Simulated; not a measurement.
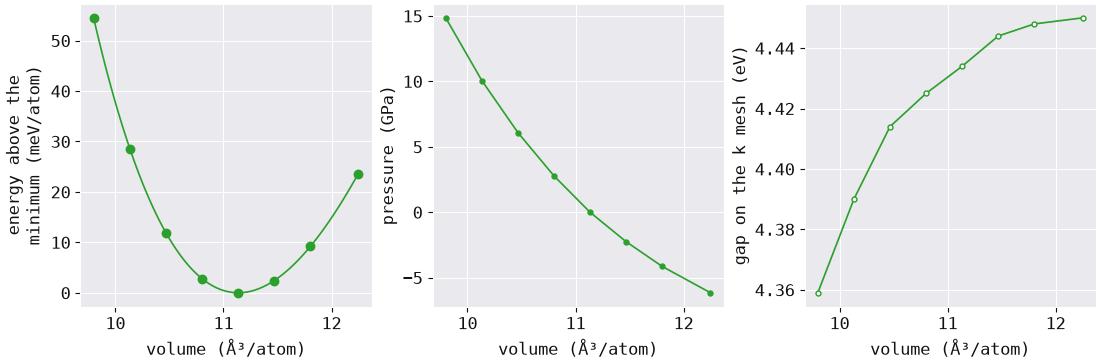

The plot gives the computed energy above the minimum, pressure and gap on the k mesh against volume for LiNbO₃, space group R-3 (No. 148).

Cell as given: a = 5.612 Å, b = 5.612 Å, c = 5.612 Å, α = 55.30°, β = 55.30°, γ = 55.30°; 10 atoms.

Calculation: third-order Birch-Murnaghan fit to density functional energies at scaled volumes of the given relaxed cell, shape and atoms relaxed at each volume (as far as symmetry leaves them free); energies count from the fitted minimum; plane waves with PAW datasets, Γ-centred k mesh. Level: r2SCAN, no spin polarisation.

- wave cutoff: 500 eV
- k mesh: 6×6×6
- occupations: Gaussian
- smearing width: 0.02 eV

Question: What equilibrium volume and bulk modulus follow from the curve?

Answer: A third-order Birch–Murnaghan fit gives V0 = 11.14 Å³/atom, B0 = 83.2 GPa and B′ = 5.2.

Question: What does the pressure do across the range?

Answer: It falls from 14.85 GPa at volume 9.799 Å³/atom to −6.16 GPa at 12.249 Å³/atom, and changes sign near 11.13 Å³/atom.

Question: How does the gap on the k mesh respond?

Answer: It stays open and runs from 4.359 eV at volume 9.799 Å³/atom to 4.450 eV at 12.249 Å³/atom.

Wall time of the runs with 10 atoms in the input, where recorded: r2SCAN cell relaxation, 48 s on 2 threads of AMD EPYC 7R43 (Zen 3); r2SCAN fixed-volume relaxation (7 runs), 65 to 96 s each on 2 threads of Intel Xeon Platinum 8488C (Sapphire Rapids). Each time covers all that its run computed. The hosts were shared, so the times are rough. The program was a development build.
